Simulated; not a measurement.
**A Fermi-surface study of TaRu in space group P4/mmm**

The calculation's input:

```yaml
crystal:
  lattice:
    - [3.053, 0.0, 0.0]
    - [0.0, 3.053, 0.0]
    - [0.0, 0.0, 3.389]
  atoms:
    - { symbol: Ta, position: [0.5, 0.5, 0.5] }
    - { symbol: Ru, position: [0.0, 0.0, 0.0] }
basis:
  ecutwfc: 420
kpoints:
  mp_grid: { grid: [14, 14, 12] }
hamiltonian:
  xc: pbe
scf:
  occupations: { method: gaussian, width: 0.05 }
output:
  forces: true
  eigenvalues: true
  eigenstates:
    nscf_kmesh: { grid: [24, 24, 22] }
    top_band: c6
    de_dk: true
    localisation: true
  stress: true
checkpoint:
  write: ck
  compress: false
  write_wavefunctions: false
  write_every: 100000
```

Run with:

```sh
dft run input.yaml --threads 1 --pin off --max-ram 3072MiB --backend cpu --events-out ev --progress --plain --runs-dir out
```

Level of theory: DFT PBE, scalar-relativistic, plane waves, PAW; levels and slopes on a dense k mesh at the converged density. No spin polarisation. The levels come from a k mesh of 24×24×22 points. Unrelaxed database geometry (residual pressure 3 GPa).

## 1. The sheets

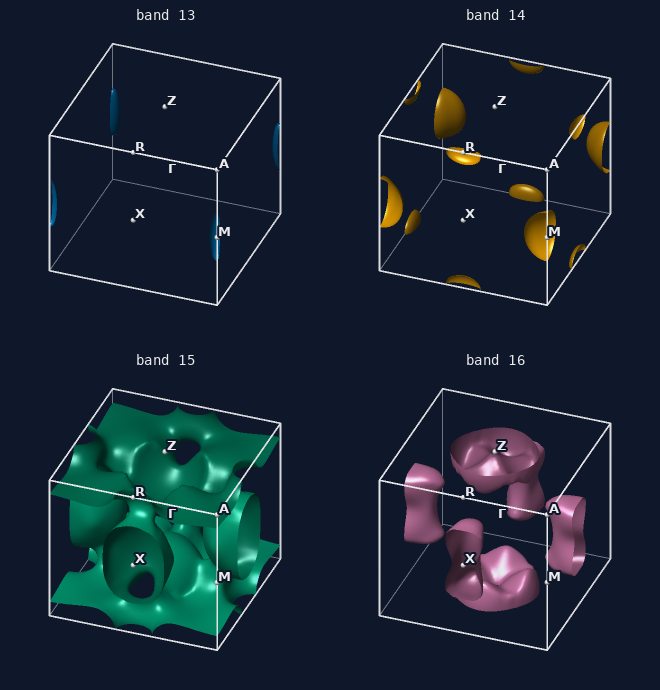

Computed Fermi surface of this crystal. Each panel holds one band. The brighter face of a sheet looks towards empty states.

Question: What does each sheet look like, and where are the electron and hole pockets?

Answer: Four bands cross the Fermi level; this is a three-dimensional metal.

Band 13: one hole pocket centred at M (0.16 % of the zone).
Band 14: one hole pocket centred at M (1.2 % of the zone) and two hole pockets centred at R (each 0.17 % of the zone).
Band 15: an open network that joins neighbouring zones in all directions (the band is filled at Z, A and X and empty at Γ, M and R).
Band 16: one electron pocket in a ring or shell around Z (4.0 % of the zone) and two electron pockets centred at X (each 2.5 % of the zone).
A pocket cut by a face of the zone is counted once with the part on the opposite face.

Question: What does the calculation give for N(E_F) and the Drude plasma frequency?

Answer: The density of states at the Fermi level is 2.0 states/eV per primitive cell. The intraband plasma frequencies along the cartesian axes x, y and z of the cell as given are 6.4, 6.4 and 6.9 eV.

## 2. Weight on the atoms

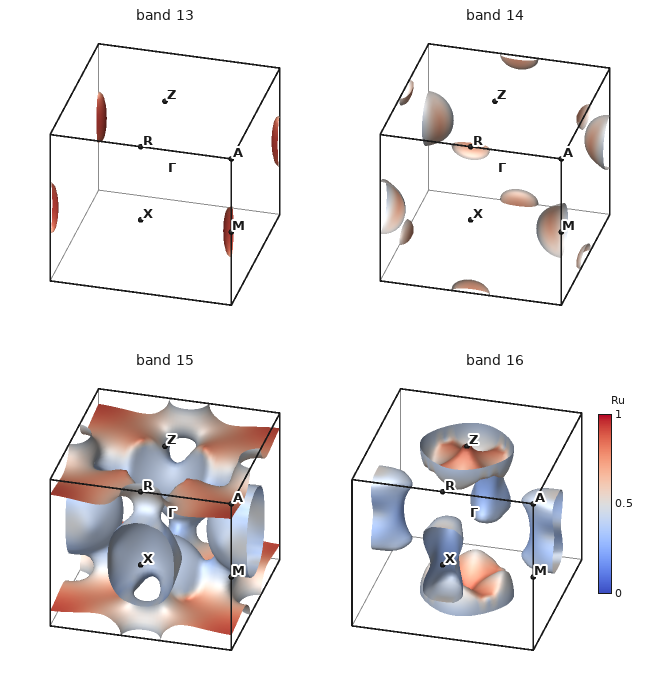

Fermi surface of this crystal, coloured by the weight of the states on Ru (Voronoi cells).

Question: On which elements do the states at the Fermi level lie?

Answer: Band 13: Ru (88 %) and Ta (12 %). Band 14: Ru (58 %) and Ta (42 %). Band 15: Ru (53 %) and Ta (47 %). Band 16: Ta (52 %) and Ru (48 %).

## 3. Cuts and bands

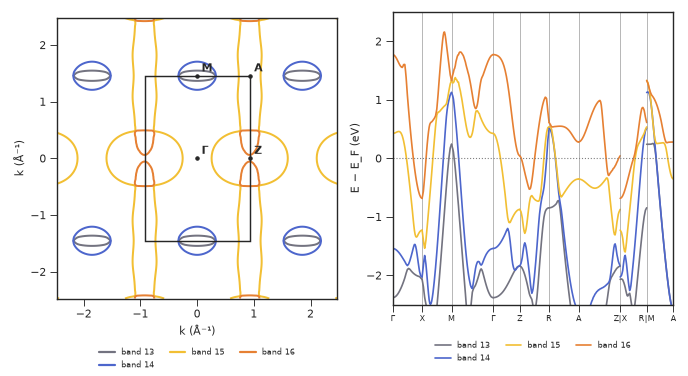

This crystal: cut through the Fermi surface in the plane through Γ, Z and M, and the bands that cross the Fermi level.

Question: For each band, read its level at the labelled points (eV from the Fermi level).

Answer:
| band | Γ | Z | M | A | R | X |
| --- | --- | --- | --- | --- | --- | --- |
| band 13 | −2.38 | −1.84 | +0.24 | below | −0.85 | −2.07 |
| band 14 | −1.54 | −1.84 | +1.12 | below | +0.52 | −2.03 |
| band 15 | +0.42 | −0.87 | +1.33 | −0.35 | +0.54 | −1.23 |
| band 16 | +1.77 | +0.04 | +1.33 | +0.28 | +0.61 | −0.69 |

Negative values are filled states; "above" and "below" lie outside the plotted window.

Spin-orbit coupling is left out; with Ta and Ru it can split, shift or remove sheets. Necks and pockets thinner than about two mesh steps aren't resolved, so separate pockets may in truth be joined.

Cost: 40 s on 1 thread of Arm Neoverse V1, on a shared host, peak memory 0.58 GiB.
